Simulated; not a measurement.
System: Ga₃Se, space group Pm-3m (No. 221).

Structure:
```yaml
crystal:
  lattice:
    - [4.22492, 0.00000, 0.00000]
    - [0.00000, 4.22492, 0.00000]
    - [0.00000, 0.00000, 4.22492]
  atoms:
    - { symbol: Ga, position: [0.00000, 0.50000, 0.50000] }
    - { symbol: Ga, position: [0.50000, 0.00000, 0.50000] }
    - { symbol: Ga, position: [0.50000, 0.50000, 0.00000] }
    - { symbol: Se, position: [0.00000, 0.00000, 0.00000] }
```

How it was computed, with an electronic-structure code: homogeneous strain of a crystal along one Voigt pattern with engineering shear, fractional coordinates fixed, by plane-wave density functional theory with PAW datasets, free energies less that of the undisturbed cell; scalar-relativistic. Level: PBEsol with D3(BJ), no spin polarisation.

| setting | value |
| --- | --- |
| wave cutoff | 420 eV |
| k mesh | 12×12×12 |
| occupations | Gaussian |
| smearing width | 0.15 eV |
| k shift | (0, 0, 0) (mesh steps) |
| start | relaxed |
| strain pattern | (0, 1, 0, 0, 0, 0) (xx yy zz yz xz xy with engineering shear) |

Predict the energy change and tensile stress summed over the strain pattern against strain. The strain takes the values −0.1000, −0.0750, −0.0500, −0.0250, 0.0000, 0.0250, 0.0500, 0.0750, 0.0875, 0.1000.

The energy rises on both sides of the starting structure, which is therefore the lowest of these points. The energy change is 37.59 meV/atom at strain −0.1000 and 29.67 meV/atom at 0.1000; the lowest computed point is at strain 0.0000 (0.00 meV/atom), and no other minimum shows. The tensile stress summed over the strain pattern rises from −6.2 GPa at strain −0.1000 to 4.8 GPa at 0.1000, and changes sign near 0.002. The slope of stress against strain at the start, which at zero pressure is the clamped-ion constant C22, is 59.8 GPa.

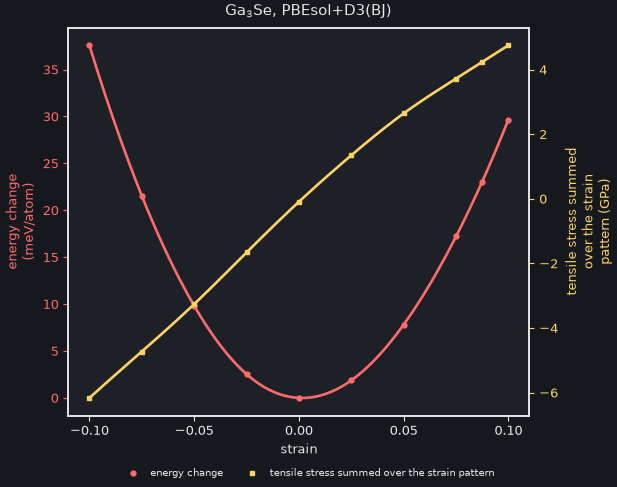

Keep in mind: no spin polarisation, a magnetic state may lie lower.

Cost: 10 of the runs behind this (PBEsol+D3(BJ) single point; inputs of 4 atoms) took 6.8 to 20 s of wall time each (median 16 s), on one thread of Intel Xeon Platinum 8488C (Sapphire Rapids). Launch command: `dft run input.yaml --threads 1 --pin off --max-ram 2560MiB --backend cpu --events-out ev --progress --plain --runs-dir out`. The hosts were shared with other jobs. The program was a development build.
